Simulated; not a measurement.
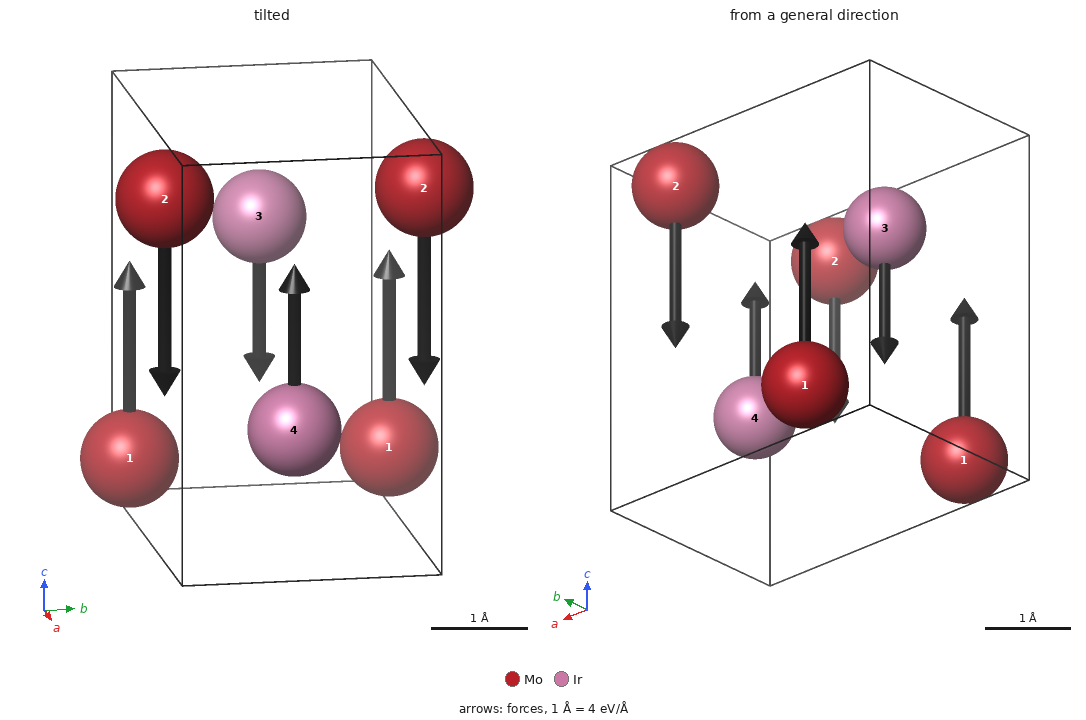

Spheres-only drawing of the structure, looking slightly off an axis and from a general direction. The simulation cell is drawn as a box. The arrows are the computed forces on the atoms.

System: MoIr. Theory: DFT PBE, scalar-relativistic, plane waves, PAW. Numerical settings: wavefunction cutoff 420 eV, 10×16×10 k-mesh, Gaussian smearing of 0.1 eV, no spin polarisation.

Is the structure at a minimum of the energy?

No. The atoms still feel forces of up to about 6.6 eV/Å, far above a usual threshold of 0.01 to 0.03 eV/Å.

Where does the largest force act?

Mo1 and Mo2, about 6.6 eV/Å.

How do the mean forces compare between the elements?

Mean magnitudes: about Mo 6.6 eV/Å, Ir 5.3 eV/Å.

Starting structure: a structure as deposited in the Crystallography Open Database. The cell was then strained or its atoms displaced on purpose. A calculation with the program used it as input.

The PBE single point behind this (4 atoms in its input) took 16 s of wall time on one thread (processor not recorded). Command: `dft run input.yaml --threads 1 --pin off --max-ram 1331MiB --backend cpu --events-out ev --progress --plain --runs-dir out`. The program was a development build.
